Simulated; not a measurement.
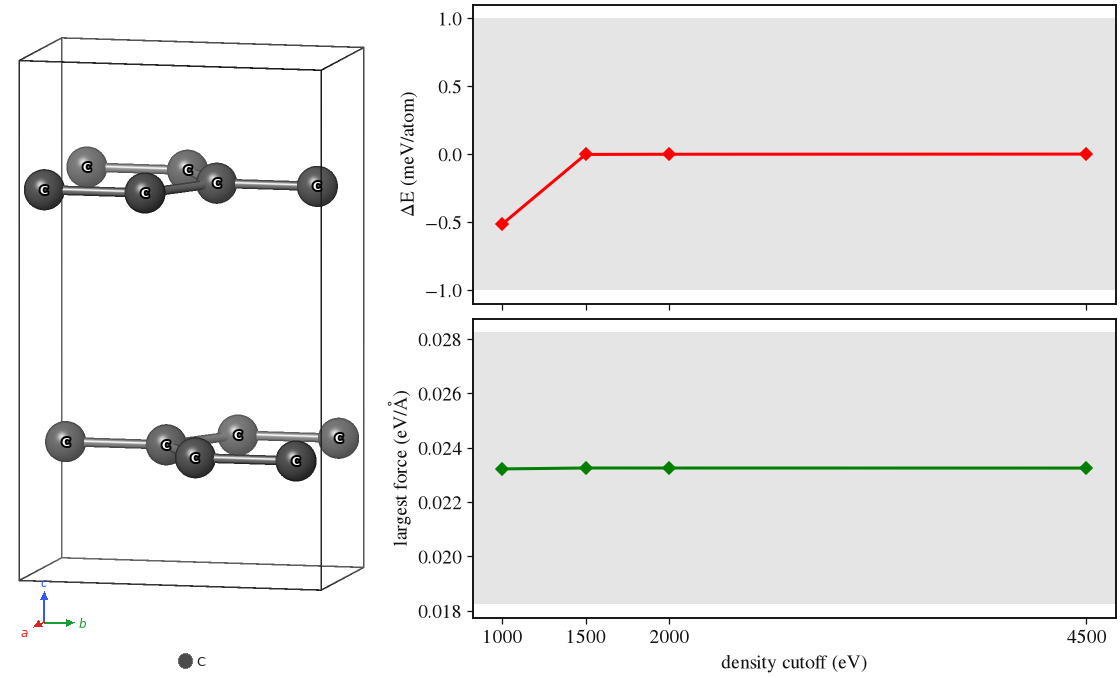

Beside the plot: the structure in its conventional cell.

Convergence test: the density cutoff is varied and all else is held.
The run: C (Cmme, 4 atoms in the cell), by DFT r2SCAN, scalar-relativistic, plane waves, PAW; cutoff 500 eV, 18×18×6 k-mesh, Gaussian smearing of 0.1 eV.
ΔE is the free energy less its value at the largest setting, 4500 eV.
Dashed lines or grey bands mark the tolerance: 1 meV/atom and 0.005 eV/Å.

**What is enough for the free energy to 1 meV/atom?**

The free energy is within 1 meV/atom of the largest setting's value at every setting shown, 1000 eV included. The largest deviation is 0.5 meV/atom.

**And the largest force, to 0.005 eV/Å?**

The largest force is within 0.005 eV/Å of the largest setting's value at every setting shown, 1000 eV included. The largest deviation is 3e-05 eV/Å.

Timing: 4 timed runs behind this (r2SCAN single point; inputs of 4 atoms) needed 7.2 to 11 s of wall time each, on one thread of AMD EPYC 9R45 (Zen 5) or Intel Xeon 6975P-C (Granite Rapids). The hosts were shared, and the program was a development build.
